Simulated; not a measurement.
## Geometry relaxation, with input and output: Ta

System: Ta (Im-3m, 1 atom in the cell).
Method: DFT r2SCAN, scalar-relativistic, plane waves, PAW, no spin polarisation.

The structure derives from a Materials Project entry.

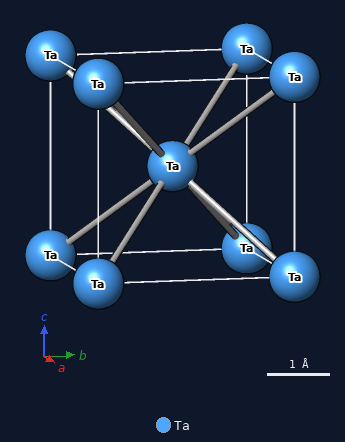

The input geometry (ball-and-stick view of the cell 2 times as large as that of the calculation, set on its symmetry axes, seen slightly off an axis). An atom can appear more than once, as a periodic image. Near neighbours in the periodic cell (some may lie outside the picture): Ta has 8 Ta at 2.87 Å.

### Summary

- outcome: converged
- space group (tolerance 0.01 Å): Im-3m (229)
- electrons treated: 13
- free energy: −9944.3221 eV
- Fermi energy: 18.446 eV
- gap on the k-point mesh: none (metallic)
- pressure: −0.02 GPa
- final volume: 18.04 Å³
- largest force (length of the vector) at the end: under 0.001 eV/Å
- final cell: a = 2.862 Å, b = 2.862 Å, c = 2.862 Å, α = 109.47°, β = 109.47°, γ = 109.47°
- hardware: 1 thread of AMD EPYC (Zen 3), 189 GiB of memory available, shared host
- wall time: 43 s
- peak memory: 0.43 GiB

Spin–orbit coupling is left out, which matters for Ta.

### Input
```yaml
crystal:
  lattice:
    - [-1.6549278069, 1.6549278069, 1.6549278069]
    - [1.6549278069, -1.6549278069, 1.6549278069]
    - [1.6549278069, 1.6549278069, -1.6549278069]
  atoms:
    - { symbol: Ta, position: [0.0, 0.0, 0.0] }
basis:
  ecutwfc: 500
kpoints:
  mp_grid: { grid: [18, 18, 18] }
hamiltonian:
  xc: r2scan
scf:
  occupations: { method: gaussian, width: 0.1 }
output:
  forces: true
  stress: true
  eigenvalues: true
  write_density: true
  write_potential: true
  elf: true
  volumetric_format: npy
relax:
  adjacent_minimum: "off"
  f_tol: 0.005
  max_steps: 80
  cell: { stress_tol: 0.05 }
```

Command:
```bash
dft run input.yaml --threads 1 --pin off --max-ram 2560MiB --backend cpu --events-out ev --progress --plain --runs-dir out
```

### What the program printed
```
Engine: dft, x86_64-unknown-linux-gnu
Pseudopotentials: kind: paw
Pseudopotential: Ta, paw, valence charge 13, recommended cutoff 500 eV (meta_gga), Ta.paw
Functional definition: r2SCAN
  parameter k0 = 0.174
  parameter k1 = 0.065
  parameter a1 = 4.9479
  exchange = r2scan_x(k0 = k0, k1 = k1, a1 = a1)
  correlation = r2scan_c
Crystal: 1 atoms, lattice volume = 18.130 Å³
Basis set: ecut = 500 eV, 459 PW (Γ), exchange–correlation on 96×96×96 points (64 copies of the dense FFT grid, shifted against one another)
Bands: 11, of which v1, the nominal top of the filled ones, is band 7 counted from 1 (6 counted from 0)
Symmetry: 48 space group operations
Space group: Im-3m (ITA 229), of the structure as read, at distance tolerance 2.6e-5 Å
k-points: 195 of 5832
Non-local potential: Ta, projectors of the file, l = 0: 3, l = 1: 2, l = 2: 2, l = 3: 1
PAW form: soft (Blöchl's): semilocal exchange-correlation on the pseudo side does not see the compensation charge
PAW frozen core: Ta, regenerated for the run's functional (the file was generated under x = pbe(κ = 0.804, μ = 0.2195149727645171), c = pbe(β = 0.06672455060314922))
PAW one-centre angular grid: Ta, 590 points (default); XC on 160 Gauss nodes
Initial density: superposition of atomic densities (neutral atoms: chi_scale 0, normalization atom), corrected by the library's trained network
Initial wavefunctions: pseudopotential atomic-orbital guess
Functional: x = r2scan, c = r2scan; τ floored in thin density (d = 2e-4 eV/Å³)
SCF iter   1: F=—  HF=-9944.304244 eV  |F-HF|=—  |Δ(HF+E_count)|=         —  Δρ=6.07e-3  dr2=1.67e-3  dr2_τ=1.50e-2  ethr=1.77e-3  ⟨swp⟩=5.5  Hψ=12811  notcnv=0
preconditioner: auto → none  [metal: Δε(μ)=0.019 eV  Ē_g=8.702 eV  σ=0.100 eV  W_gap=0.11  n_scr=0 (ndim 8)  ℏωp=19.5 eV  f_vac=0.000  D(μ)=1.11/eV (n_scr^D=12)]
SCF iter   2: F=—  HF=-9944.321092 eV  |F-HF|=—  |Δ(HF+E_count)|=   1.68e-2  Δρ=3.52e-3  dr2=6.62e-4  dr2_τ=2.33e-4  ethr=1.28e-5  ⟨swp⟩=2.0  Hψ=4973  notcnv=0  defer=15
SCF iter   3: F=—  HF=-9944.321874 eV  |F-HF|=—  |Δ(HF+E_count)|=   7.82e-4  Δρ=3.56e-4  dr2=1.94e-5  dr2_τ=1.33e-5  ethr=5.09e-6  ⟨swp⟩=2.0  Hψ=3026  notcnv=0  defer=15
SCF iter   4: F=—  HF=-9944.321872 eV  |F-HF|=—  |Δ(HF+E_count)|=   2.76e-6  Δρ=1.53e-4  dr2=1.79e-6  dr2_τ=1.01e-6  ethr=1.49e-7  ⟨swp⟩=2.5  Hψ=3222  notcnv=0  defer=15
SCF iter   5: F=—  HF=-9944.321872 eV  |F-HF|=—  |Δ(HF+E_count)|=   7.94e-7  Δρ=8.89e-5  dr2=5.80e-7  dr2_τ=2.45e-7  ethr=1.38e-8  ⟨swp⟩=1.0  Hψ=2083  notcnv=0  defer=15
SCF iter   6: F=-9944.321873 eV  HF=-9944.321873 eV  |F-HF|=5.34e-9  |Δ(HF+E_count)|=   2.49e-7  Δρ=1.13e-5  dr2=1.08e-8  dr2_τ=6.54e-9  ethr=7.69e-10  ⟨swp⟩=7.4  Hψ=12555  notcnv=0
SCF 1 converged in 6 iterations: F = -9944.321873 eV  dr2 = 1.08e-8
  greatest PAW one-centre occupation: 0.998 electrons in one spin orbital (limit 2), on the Ta atom at site 0 (counted from 0), in its partial waves of l = 0
relax step   1: F+E_penalty+E_count = -9944.32187269 eV  Δ(F+E_penalty+E_count) = +0.000e0 eV  max|allowed force component| = 0.000e0 eV/Å  Δτ_max = 0.0000 Å  P = -0.963 GPa  Ω = 18.130 Å³  (6 SCF iters, dr2 threshold 1.00e-7 eV, accepted)
Crystal: 1 atoms, lattice volume = 17.787 Å³
Basis set: ecut = 500 eV, 429 PW (Γ), exchange–correlation on 96×96×96 points (64 copies of the dense FFT grid, shifted against one another)
Initial density: handed on by an earlier stage of this run
Initial wavefunctions: those handed on with the density
iter 1 solved again at ethr=1.50e-6 eV; its pass at ethr=3.10e-3 eV (dr2=1.96e-4 eV) is discarded
SCF iter   1: F=—  HF=-9944.313731 eV  |F-HF|=—  |Δ(HF+E_count)|=         —  Δρ=9.73e-4  dr2=1.51e-4  dr2_τ=4.28e-3  ethr=1.50e-6  ⟨swp⟩=2.3  Hψ=15294  notcnv=0
preconditioner: auto → none  [metal: Δε(μ)=0.033 eV  Ē_g=8.860 eV  σ=0.100 eV  W_gap=0.18  n_scr=0 (ndim 8)  ℏωp=19.7 eV  f_vac=0.000  D(μ)=1.08/eV (n_scr^D=12)]
SCF iter   2: F=—  HF=-9944.319885 eV  |F-HF|=—  |Δ(HF+E_count)|=   6.15e-3  Δρ=3.30e-4  dr2=6.04e-6  dr2_τ=5.76e-6  ethr=1.16e-6  ⟨swp⟩=2.1  Hψ=3431  notcnv=0
SCF iter   3: F=—  HF=-9944.319910 eV  |F-HF|=—  |Δ(HF+E_count)|=   2.56e-5  Δρ=1.88e-4  dr2=1.92e-6  dr2_τ=5.75e-7  ethr=4.65e-8  ⟨swp⟩=2.3  Hψ=3136  notcnv=0
SCF iter   4: F=-9944.319917 eV  HF=-9944.319917 eV  |F-HF|=3.97e-9  |Δ(HF+E_count)|=   6.39e-6  Δρ=5.16e-6  dr2=2.29e-9  dr2_τ=3.89e-9  ethr=7.69e-10  ⟨swp⟩=8.0  Hψ=15203  notcnv=0
SCF 2 converged in 4 iterations: F = -9944.319917 eV  dr2 = 2.29e-9
relax step   2: F+E_penalty+E_count = -9944.31991668 eV  Δ(F+E_penalty+E_count) = +1.956e-3 eV  max|allowed force component| = 0.000e0 eV/Å  Δτ_max = 0.0000 Å  P = +2.972 GPa  Ω = 17.787 Å³  energy of the carried Pulay correction = +1.318e-4 eV  (4 SCF iters, dr2 threshold 1.00e-7 eV, rejected (line search))
Crystal: 1 atoms, lattice volume = 18.045 Å³
iter 1 solved again at ethr=8.78e-7 eV; its pass at ethr=3.10e-3 eV (dr2=1.14e-4 eV) is discarded
SCF iter   1: F=—  HF=-9944.318506 eV  |F-HF|=—  |Δ(HF+E_count)|=         —  Δρ=7.45e-4  dr2=8.89e-5  dr2_τ=2.47e-3  ethr=8.78e-7  ⟨swp⟩=2.4  Hψ=15314  notcnv=0
preconditioner: auto → none  [metal: Δε(μ)=0.049 eV  Ē_g=8.737 eV  σ=0.100 eV  W_gap=0.26  n_scr=0 (ndim 8)  ℏωp=19.5 eV  f_vac=0.000  D(μ)=1.11/eV (n_scr^D=12)]
SCF iter   2: F=—  HF=-9944.322150 eV  |F-HF|=—  |Δ(HF+E_count)|=   3.64e-3  Δρ=2.50e-4  dr2=3.55e-6  dr2_τ=2.87e-6  ethr=6.84e-7  ⟨swp⟩=2.0  Hψ=3425  notcnv=0
SCF iter   3: F=—  HF=-9944.322164 eV  |F-HF|=—  |Δ(HF+E_count)|=   1.37e-5  Δρ=1.40e-4  dr2=1.09e-6  dr2_τ=3.27e-7  ethr=2.73e-8  ⟨swp⟩=3.0  Hψ=3457  notcnv=0
SCF iter   4: F=—  HF=-9944.322167 eV  |F-HF|=—  |Δ(HF+E_count)|=   3.38e-6  Δρ=6.70e-6  dr2=3.77e-9  dr2_τ=5.92e-9  ethr=8.38e-9  ⟨swp⟩=2.0  Hψ=3201  notcnv=0
SCF iter   5: F=—  HF=-9944.322167 eV  |F-HF|=—  |Δ(HF+E_count)|=   1.99e-9  Δρ=2.29e-6  dr2=6.31e-10  dr2_τ=1.73e-11  ethr=2.90e-11  ⟨swp⟩=2.7  Hψ=3464  notcnv=0
SCF iter   6: F=—  HF=-9944.322167 eV  |F-HF|=—  |Δ(HF+E_count)|=  2.47e-10  Δρ=6.59e-7  dr2=3.91e-11  dr2_τ=5.59e-12  ethr=4.85e-12  ⟨swp⟩=2.5  Hψ=3232  notcnv=0
SCF iter   7: F=-9944.322167 eV  HF=-9944.322167 eV  |F-HF|=1.09e-11  |Δ(HF+E_count)|=  5.82e-11  Δρ=2.42e-7  dr2=5.59e-12  dr2_τ=8.80e-13  ethr=1.00e-12  ⟨swp⟩=5.6  Hψ=7787  notcnv=0
SCF 3 converged in 7 iterations: F = -9944.322167 eV  dr2 = 5.59e-12
relax step   3: F+E_penalty+E_count = -9944.32216730 eV  Δ(F+E_penalty+E_count) = -2.946e-4 eV  max|allowed force component| = 0.000e0 eV/Å  Δτ_max = 0.0000 Å  P = -0.019 GPa  Ω = 18.045 Å³  energy of the carried Pulay correction = +3.249e-5 eV  (7 SCF iters, accepted)
Initial wavefunctions: pseudopotential atomic-orbital guess (no wavefunctions were taken with the density)
iter 1 solved again at ethr=2.18e-8 eV; its pass at ethr=3.10e-3 eV (dr2=2.83e-6 eV) is discarded
SCF iter   1: F=—  HF=-9944.322135 eV  |F-HF|=—  |Δ(HF+E_count)|=         —  Δρ=1.18e-5  dr2=2.74e-9  dr2_τ=2.92e-8  ethr=2.18e-8  ⟨swp⟩=3.4  Hψ=19147  notcnv=0
preconditioner: auto → none  [metal: Δε(μ)=0.036 eV  Ē_g=8.742 eV  σ=0.100 eV  W_gap=0.20  n_scr=0 (ndim 8)  ℏωp=19.5 eV  f_vac=0.000  D(μ)=1.11/eV (n_scr^D=12)]
SCF iter   2: F=—  HF=-9944.322135 eV  |F-HF|=—  |Δ(HF+E_count)|=   3.03e-7  Δρ=5.84e-6  dr2=6.58e-10  dr2_τ=9.28e-10  ethr=2.11e-11  ⟨swp⟩=2.5  Hψ=3463  notcnv=0
SCF iter   3: F=-9944.322135 eV  HF=-9944.322135 eV  |F-HF|=0.00e0  |Δ(HF+E_count)|=  8.44e-10  Δρ=2.46e-7  dr2=3.11e-12  dr2_τ=9.74e-13  ethr=1.00e-12  ⟨swp⟩=4.4  Hψ=10518  notcnv=0
SCF 4 converged in 3 iterations: F = -9944.322135 eV  dr2 = 3.11e-12
relax step   4: F+E_penalty+E_count = -9944.32213465 eV  Δ(F+E_penalty+E_count) = +3.264e-5 eV  max|allowed force component| = 0.000e0 eV/Å  Δτ_max = 0.0000 Å  P = -0.020 GPa  Ω = 18.045 Å³  stress off target by 1.96e-2 GPa  SCF on the basis re-selected at this cell (its energy is not comparable with the rows above)  (3 SCF iters)
```

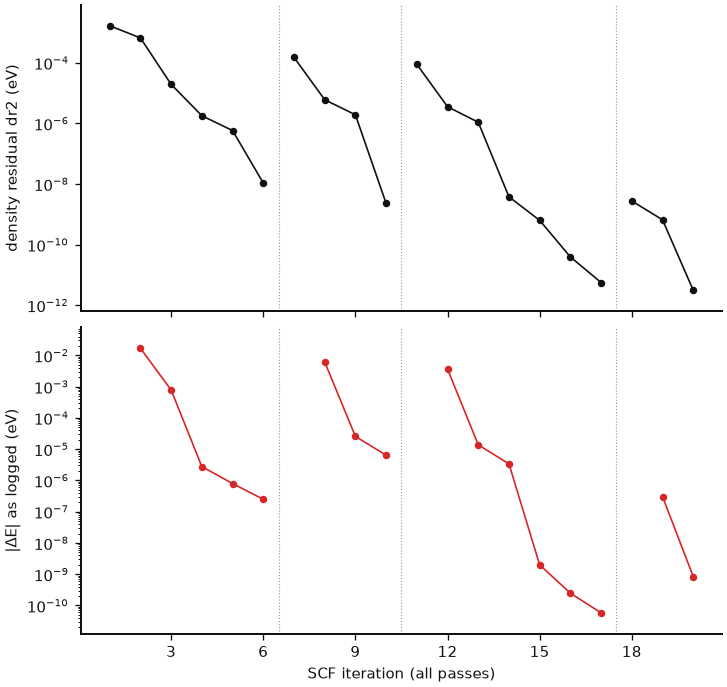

Convergence of the self-consistent field: density residual dr2 and size of the energy change against the SCF iteration. The dotted lines part the SCF passes of the relaxation: geometry steps, rejected trials and re-solves on a re-selected basis. The passes take 6, 4, 7 and 3 iterations.

```
basis re-selected at this cell: Δ(F+E_penalty+E_count) = +3.264e-5 eV, ΔP = -0.001 GPa vs the last step (what re-selecting the basis moved, of the pressure what is left beyond the Pulay correction that the steps carried, after the strain that the cell walked since its last selection, with what the two solves' SCF thresholds leave and, on support functions, any second-order correction that the steps lacked; it is no measure of the basis error at this ecutwfc). This SCF's stress stands 1.96e-2 GPa from its target on what of the cell is left free (relax.cell.stress_tol is 5.00e-2 GPa) and its largest allowed force component is 0.00e0 eV/Å (relax.f_tol is 5.00e-3 eV/Å): within both
SCF converged after 3 iterations
Free energy (F): -9944.322135 eV
Harris-Foulkes:  -9944.322135 eV  (|F-HF|=0.00e0)
Internal energy: -9944.316600 eV  (E = F + TS)
E sigma→0 (E₀):  -9944.319367 eV
Entropy (-TS):   -0.005535 eV (-5.535 meV/atom)
Fermi energy:    18.446106 eV
--- Per-component energies (eV) ---
  E_band       = -116.981079
  E_kinetic    = 366.936681
  E_local      = -548.669976  (includes V_loc(G=0)·N_el)
  E_nonlocal   = 14.996850
  E_hartree    = 190.540074
  E_xc         = -204.402964
  E_vxc        = -222.056655  (∫ρ·V_xc dr)
  E_paw        = -8423.003583  (= ΣΔE_a)
  E_vpaw       = -120.489510  (= ΣTr[D̂ρ^β])
  E_aug_tail   = 0.000085  (compensation charges beyond the density's cutoff)
  E_vtau       = 11.221334  (kinetic-family band-sum trace: ∫τ·v_τ [+ j·A + Jᵃ·Aᵃ] dr)
  E_ewald      = -1339.957487
  E_core_change = -0.756280  (= ΣΔE_core)
  E_smearing   = -0.005535  (= −TS)
  E_closure    = 0.000000  (closes the sum)
  Σ components = -9944.322135   (vs F -9944.322135, Δ=0.00e0)
--- Forces (eV/Å), atoms counted from 1 ---
  atom   1  Ta     0.00000000    -0.00000000    -0.00000000
  max |Σ_I F_I| component: 3.49e-32 eV/Å
--- Stress (GPa, compression-positive) ---
       -0.019648      -0.000000       0.000000
       -0.000000      -0.019648      -0.000000
        0.000000      -0.000000      -0.019648
  P = ⅓ Tr σ = -0.0196 GPa (-0.196 kbar)
--- Band table (eV; the first three rows and the last of 195) ---
  k-point 0: bands = ["-50.4601", "-15.7273", "-15.7273", "-15.7273", "10.1578", "19.2870", "19.2870", "19.2870", "22.7671", "22.7671", "33.7184"]
  k-point 1: bands = ["-50.4563", "-15.7675", "-15.7395", "-15.7275", "10.3011", "19.1912", "19.2582", "19.4266", "22.6073", "22.7657", "33.8483"]
  k-point 2: bands = ["-50.4454", "-15.8821", "-15.7747", "-15.7281", "10.7164", "18.9278", "19.1389", "19.8410", "22.2732", "22.7701", "34.1758"]
  k-point 194: bands = ["-50.2413", "-16.5775", "-16.5775", "-16.5775", "14.5139", "14.5139", "25.5429", "25.5429", "25.5429", "27.3967", "27.3967"]
--- Relaxed structure (3 steps of the walk, 2 accepted, 1 SCFs on fresh bases) ---
  F+E_penalty+E_count = -9944.32213465 eV   max|allowed force component| = 0.000e0 eV/Å   (the final SCF, on the basis selected at the relaxed cell)
  cell:  # Å, volume = 18.0448 Å³
    - [-1.6523323629082125, 1.6523323629082125, 1.6523323629082125]
    - [1.6523323629082125, -1.6523323629082125, 1.6523323629082125]
    - [1.6523323629082125, 1.6523323629082125, -1.6523323629082125]
  atoms:
    - { symbol: Ta, position: [0.0, 0.0, 0.0] }
```

### Trajectory as extended XYZ (Å, eV, eV/Å), 4 frames, from step=1 to step=4
```
1
Lattice="-1.6549 1.6549 1.6549 1.6549 -1.6549 1.6549 1.6549 1.6549 -1.6549" Properties=species:S:1:pos:R:3:forces:R:3 step=1 energy=-9944.32187 pressure_GPa=-0.96
Ta    0.0000    0.0000    0.0000    0.0000   0.0000   0.0000
1
Lattice="-1.6444 1.6444 1.6444 1.6444 -1.6444 1.6444 1.6444 1.6444 -1.6444" Properties=species:S:1:pos:R:3:forces:R:3 step=2 energy=-9944.31992 pressure_GPa=2.97 accepted=F
Ta    0.0000    0.0000    0.0000    0.0000   0.0000   0.0000
1
Lattice="-1.6523 1.6523 1.6523 1.6523 -1.6523 1.6523 1.6523 1.6523 -1.6523" Properties=species:S:1:pos:R:3:forces:R:3 step=3 energy=-9944.32217 pressure_GPa=-0.02
Ta    0.0000    0.0000    0.0000    0.0000   0.0000   0.0000
1
Lattice="-1.6523 1.6523 1.6523 1.6523 -1.6523 1.6523 1.6523 1.6523 -1.6523" Properties=species:S:1:pos:R:3:forces:R:3 step=4 energy=-9944.32214 pressure_GPa=-0.02
Ta    0.0000    0.0000    0.0000    0.0000   0.0000   0.0000
```

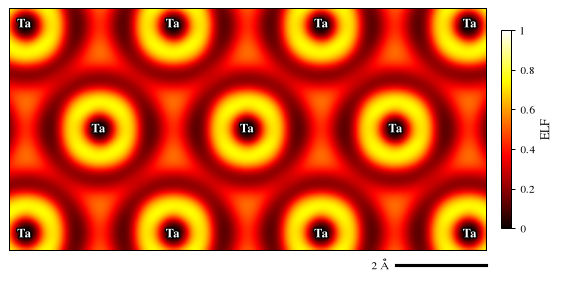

Electron localisation function on the (11̄0) plane of the conventional cell. Ta–Ta (2.86 Å): the ELF is about 0.30 at the midpoint; no shared electron pair. The ELF has a maximum of about 0.50 in the space between the atoms. The strong features right at Ta lie inside the PAW spheres (semicore, d or f shells) and say nothing about bonding. The fields are those of the smooth PAW valence density.

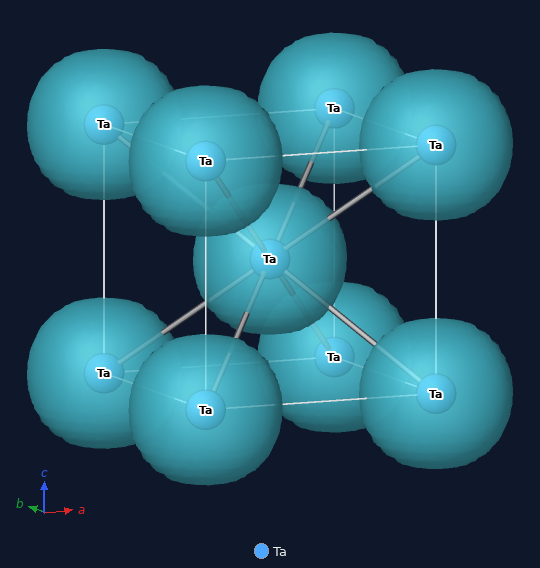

Isosurface of the valence pseudo-density at 0.6 e/Å³ (cyan), seen slightly off an axis. Sticks mark near contacts. The outline is the cell set on symmetry axes. At this value the density breaks into separate islands; it holds about 70 % of the electrons treated as valence (semicore included). It is pinched off along the Ta–Ta (2.86 Å) contacts. On the grid the lowest density along these lines, outside the cores, is 0.3 e/Å³ (Ta–Ta, 2.86 Å).

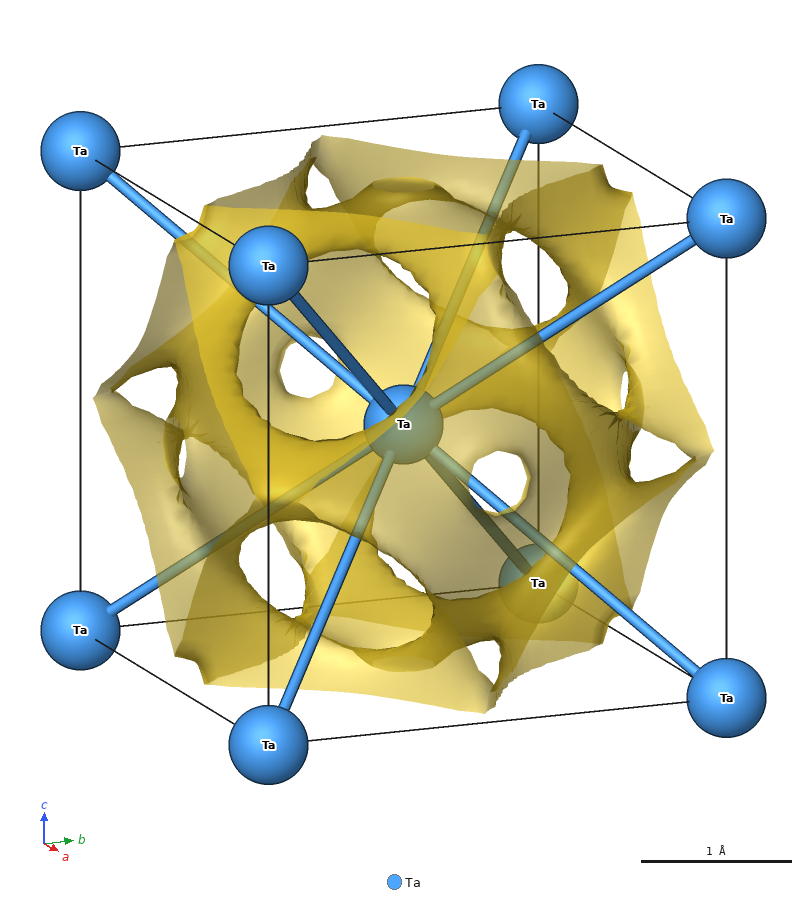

Isosurface of the electron localisation function at 0.45 (yellow), seen slightly off an axis. Core shells and regions of very low density are left out. Sticks mark near contacts. The outline is the cell set on symmetry axes. Values along some short contacts: Ta–Ta (2.86 Å): the ELF is about 0.30 at the midpoint; no shared electron pair.
